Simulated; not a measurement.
**What a change does: single-point calculation on SnO$_{2}$**

System: SnO$_{2}$ (6 atoms in the cell).
Method of run A: DFT PBE, scalar-relativistic, plane waves, PAW, no spin polarisation.

The structure derives from an entry of the Crystallography Open Database. Text and figures count atoms from 1; the logs count them from 0 in places.

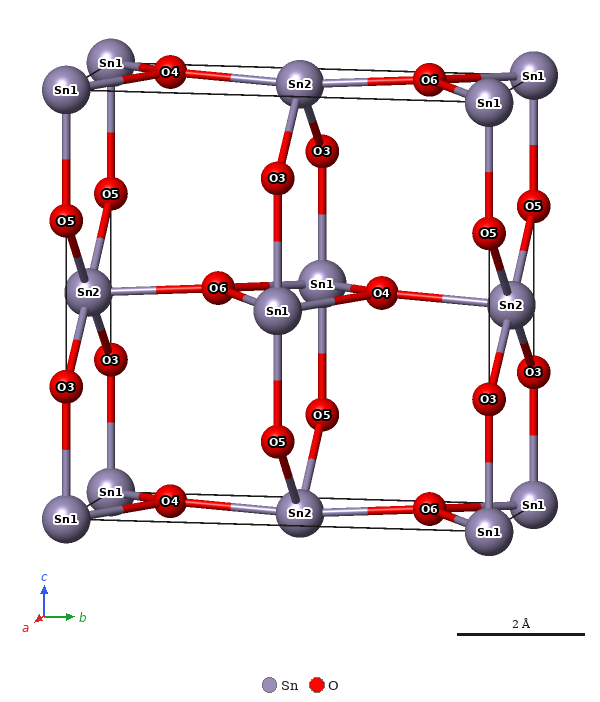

Fig. 1: The input geometry (ball-and-stick view of the cell 2 times as large as that of the calculation, set on its symmetry axes, seen slightly off an axis; atoms are numbered from 1 in the order of the input). An atom can appear more than once, as a periodic image.

**Input, run A**
```yaml
crystal:
  lattice:
    - [4.8277050007, 0.0, 0.0]
    - [0.0, 4.8277050007, 0.0]
    - [0.0, 0.0, 3.2379909335]
  atoms:
    - { symbol: Sn, position: [-0.0005326032, -0.0005326032, 0.0] }
    - { symbol: Sn, position: [0.4960092819, 0.4960092819, 0.5] }
    - { symbol: O, position: [0.30800705, 0.30800705, 0.0] }
    - { symbol: O, position: [0.2087741074, 0.8219842808, 0.5] }
    - { symbol: O, position: [0.6947968766, 0.6947968766, 0.0] }
    - { symbol: O, position: [0.8219842808, 0.2087741074, 0.5] }
basis:
  ecutwfc: 420
kpoints:
  mp_grid: { grid: [6, 6, 8] }
hamiltonian:
  xc: pbe
scf:
  occupations: { method: gaussian, width: 0.05 }
output:
  forces: true
  stress: true
  eigenvalues: true
```

Command:
```bash
dft run input.yaml --threads 2 --pin off --max-ram 5120MiB --backend cpu --events-out ev --progress --plain --runs-dir out
```

Hardware: 2 threads of Arm Neoverse V2, 24 GiB of memory available, shared host.

**Output, shortened to warnings, some set-up lines, iterations and results (run A)**
```
Basis set: ecut = 420 eV, 1495 PW (Γ), exchange–correlation on 72×72×48 points (8 copies of the dense FFT grid, shifted against one another)
Symmetry: 4 space group operations
k-points: 65 of 288 (time reversal used)
Initial density: superposition of atomic densities (neutral atoms: chi_scale 0, normalization atom), corrected by the library's trained network
[...]
SCF iter   1: F=—  HF=-14317.927143 eV  |F-HF|=—  |Δ(HF+E_count)|=         —  Δρ=1.33e-3  dr2=5.98e-4  ethr=1.77e-3  ⟨swp⟩=6.1  Hψ=9143  notcnv=0  defer=7
SCF iter   2: F=—  HF=-14317.928984 eV  |F-HF|=—  |Δ(HF+E_count)|=   1.84e-3  Δρ=6.43e-4  dr2=1.21e-4  ethr=1.15e-6  ⟨swp⟩=2.2  Hψ=4314  notcnv=0  defer=16
SCF iter   3: F=—  HF=-14317.929253 eV  |F-HF|=—  |Δ(HF+E_count)|=   2.69e-4  Δρ=2.60e-4  dr2=3.25e-5  ethr=2.32e-7  ⟨swp⟩=2.9  Hψ=3938  notcnv=0
SCF iter   4: F=—  HF=-14317.929271 eV  |F-HF|=—  |Δ(HF+E_count)|=   1.82e-5  Δρ=5.15e-5  dr2=1.70e-6  ethr=6.24e-8  ⟨swp⟩=2.0  Hψ=2765  notcnv=0
SCF iter   5: F=—  HF=-14317.929273 eV  |F-HF|=—  |Δ(HF+E_count)|=   1.75e-6  Δρ=4.18e-5  dr2=1.04e-6  ethr=3.27e-9  ⟨swp⟩=2.0  Hψ=3004  notcnv=0
SCF iter   6: F=-14317.929273 eV  HF=-14317.929273 eV  |F-HF|=7.74e-8  |Δ(HF+E_count)|=   3.16e-8  Δρ=1.12e-5  dr2=5.77e-8  ethr=1.92e-10  ⟨swp⟩=6.7  Hψ=9462  notcnv=0
SCF 1 converged in 6 iterations: F = -14317.929273 eV  dr2 = 5.77e-8
SCF converged after 6 iterations
Free energy (F): -14317.929273 eV
Harris-Foulkes:  -14317.929273 eV  (|F-HF|=7.74e-8)
Internal energy: -14317.929273 eV  (E = F + TS)
E sigma→0 (E₀):  -14317.929273 eV
Fermi energy:    9.086322 eV
--- Per-component energies (eV) ---
  E_band       = -154.499058
  E_kinetic    = 1077.848482
  E_local      = -2960.517460  (includes V_loc(G=0)·N_el)
  E_nonlocal   = 133.793627
  E_hartree    = 1522.532136
  E_xc         = -1053.253621
  E_vxc        = -561.662456  (∫ρ·V_xc dr)
  E_paw        = -8928.202964  (= ΣΔE_a)
  E_vpaw       = -889.044957  (= ΣTr[D̂ρ^β])
  E_aug_tail   = 0.009843  (compensation charges beyond the density's cutoff)
  E_ewald      = -4110.139317
  E_smearing   = -0.000000  (= −TS)
  E_closure    = -0.000000  (closes the sum)
  Σ components = -14317.929273   (vs F -14317.929273, Δ=0.00e0)
--- Forces (eV/Å), atoms counted from 1 ---
  atom   1  Sn     0.05846899     0.05846899     0.00000000
  atom   2  Sn     0.40851692     0.40851692     0.00000000
  atom   3  O     -0.02044976    -0.02044976     0.00000000
  atom   4  O     -0.20145015    -0.22901981     0.00000000
  atom   5  O     -0.01607410    -0.01607410     0.00000000
  atom   6  O     -0.22901981    -0.20145015     0.00000000
  max |Σ_I F_I| component: 7.91e-6 eV/Å
--- Stress (GPa, compression-positive) ---
       -0.167781       0.113381       0.000000
        0.113381      -0.167781       0.000000
        0.000000       0.000000       0.134831
  P = ⅓ Tr σ = -0.0669 GPa (-0.669 kbar)
```

The input of run B differs as follows (lines with − go, lines with + come):
```diff
+  max_iter: 75
+magnetization:
+  spin_polarized: true
+  initial_magnetization: 1
```

How does run B compare with run A?

The energy is the same within 0.01 meV per atom. With spin allowed, the absolute moment of the cell comes to 0.00 μB. The SCF takes 15 iterations against 6. On the same kind of shared host run B took about 4.6 times as long. The two runs start from different initial densities, which also moves the count.

**Output, shortened to warnings, some set-up lines, iterations and results (run B)**
```
WARN: the starting moments were not kept: the SCF closed with an absolute magnetisation of 3.3e-6 μB, where they sum to 1 μB in size (6 sites). That is at most 0.1 of that sum. Measured as dr2_m measures the in/out step, that magnetisation stands 1.6e-12 eV from none, at or under the dr2_threshold of 1.0e-7 eV: it is no larger than a step whose dr2_m would equal this threshold. The system may …
Basis set: ecut = 420 eV, 1495 PW (Γ), exchange–correlation on 72×72×48 points (8 copies of the dense FFT grid, shifted against one another)
Symmetry: 4 space group operations
k-points: 65 of 288 (time reversal used)
Initial density: superposition of atomic densities (chi_scale 0.1, normalization cell, long waves kept (reshape's long-wave potential 0.00 eV rms))
[...]
SCF iter   1: F=—  HF=-14316.850477 eV  |F-HF|=—  |Δ(HF+E_count)|=         —  Δρ=4.09e-2 (↑3.49e-2 ↓4.09e-2)  dr2=3.04e0  dr2_m=7.66e-2  M=1.000 μB ∫|m|=1.022 μB  β_m=1.00  …
SCF iter   2: F=—  HF=-14318.285551 eV  |F-HF|=—  |Δ(HF+E_count)|=         —  Δρ=3.83e-2 (↑2.89e-2 ↓3.83e-2)  dr2=1.87e0  dr2_m=1.57e-1  M=0.000 μB ∫|m|=0.134 μB  β_m=0.30  …
SCF iter   3: F=—  HF=-14318.030068 eV  |F-HF|=—  |Δ(HF+E_count)|=   2.55e-1  Δρ=2.49e-2 (↑2.20e-2 ↓2.49e-2)  dr2=7.68e-1  dr2_m=8.31e-2  M=0.000 μB ∫|m|=0.104 μB  β_m=0.30  …
SCF iter   4: F=—  HF=-14317.912235 eV  |F-HF|=—  |Δ(HF+E_count)|=   1.18e-1  Δρ=1.44e-2 (↑1.44e-2 ↓8.83e-3)  dr2=1.06e-1  dr2_m=4.41e-2  M=0.000 μB ∫|m|=0.081 μB  β_m=0.30  …
SCF iter   5: F=—  HF=-14317.917240 eV  |F-HF|=—  |Δ(HF+E_count)|=   5.01e-3  Δρ=7.52e-3 (↑4.70e-3 ↓7.52e-3)  dr2=1.23e-2  dr2_m=2.36e-2  M=0.000 μB ∫|m|=0.063 μB  β_m=0.30  …
[... 6 lines ...]
SCF iter  12: F=—  HF=-14317.929273 eV  |F-HF|=—  |Δ(HF+E_count)|=   7.72e-7  Δρ=2.35e-5 (↑1.86e-5 ↓2.35e-5)  dr2=1.00e-6  dr2_m=3.55e-8  M=0.000 μB ∫|m|=0.000 μB  β_m=0.68  …
SCF iter  13: F=—  HF=-14317.929273 eV  |F-HF|=—  |Δ(HF+E_count)|=   1.72e-7  Δρ=3.31e-6 (↑3.25e-6 ↓3.31e-6)  dr2=1.48e-8  dr2_m=4.35e-9  M=0.000 μB ∫|m|=0.000 μB  β_m=0.74  …
SCF iter  14: F=—  HF=-14317.929273 eV  |F-HF|=—  |Δ(HF+E_count)|=   7.08e-9  Δρ=1.76e-6 (↑1.76e-6 ↓1.65e-6)  dr2=4.97e-9  dr2_m=6.59e-10  M=0.000 μB ∫|m|=0.000 μB  β_m=0.74  …
SCF iter  15: F=-14317.929273 eV  HF=-14317.929273 eV  |F-HF|=2.24e-10  |Δ(HF+E_count)|=   1.55e-9  Δρ=5.92e-7 (↑4.93e-7 ↓5.92e-7)  dr2=7.28e-10  dr2_m=2.29e-11  M=0.000 μB …
SCF 1 converged in 15 iterations: F = -14317.929273 eV  dr2 = 7.28e-10
WARN: the starting moments were not kept: the SCF closed with an absolute magnetisation of 3.3e-6 μB, where they sum to 1 μB in size (6 sites). That is at most 0.1 of that sum. Measured as dr2_m measures the in/out step, that magnetisation stands 1.6e-12 eV from none, at or under the dr2_threshold …
SCF converged after 15 iterations
Magnetization: 0.0000 μB (26.0000 up, 26.0000 down)
Absolute magnetization: 0.0000 μB (∫|ρ↑−ρ↓|, with the PAW one-centre terms)
Spin contamination: 0.0000 ħ² per cell (⟨S²⟩ above its minimum at these occupations)
Per-site moments (μB) at R_I (Å): [(-4.769962159761588e-8, 0.8580450875895229), (-3.914655695683632e-8, 0.852258538783914), (-3.206548980897565e-7, 0.852258538783914), (-2.7404208910809527e-8, 0.862940359744489), (1.3619576796564365e-7, 0.8580450875895229), (-2.740420886882369e-8, …
Free energy (F): -14317.929273 eV
Harris-Foulkes:  -14317.929273 eV  (|F-HF|=2.24e-10)
Internal energy: -14317.929273 eV  (E = F + TS)
E sigma→0 (E₀):  -14317.929273 eV
Fermi energy:    9.086245 eV
--- Per-component energies (eV) ---
  E_band       = -154.507034
  E_kinetic    = 1077.847700
  E_local      = -2960.518832  (includes V_loc(G=0)·N_el)
  E_nonlocal   = 133.794129
  E_hartree    = 1522.534156
  E_xc         = -1053.253441
[...]
```

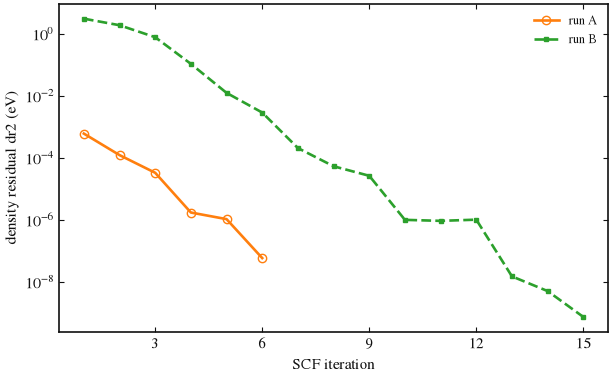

Fig. 2: Convergence of the two runs: density residual dr2 against the SCF iteration. Run A takes 6 iterations in all, and run B takes 15.

**The two runs side by side**

| quantity | run A | run B |
| --- | --- | --- |
| outcome | converged | converged |
| free energy per atom (eV) | −2386.3215 | −2386.3215 |
| gap on the mesh (eV) | 0.69 | 0.69 |
| pressure (GPa) | −0.07 | −0.07 |
| largest force (eV/Å) | 0.578 | 0.578 |
| SCF iterations | 6 | 15 |
| irreducible k-points | 65 | 65 |
| plane waves at Γ | 1495 | 1495 |
| net moment of the cell (μB) | – | 0.00 |
| absolute moment of the cell (μB) | – | 0.00 |
| wall time (shared host) | 6.2 s | 29 s |

For run B: The input was spoiled on purpose: a spin that needn't suit the system (`magnetization`). It hardly changed the energy here: the run converged to that of the sound run within 1 meV per atom. Warnings: starting moments were lost or changed.
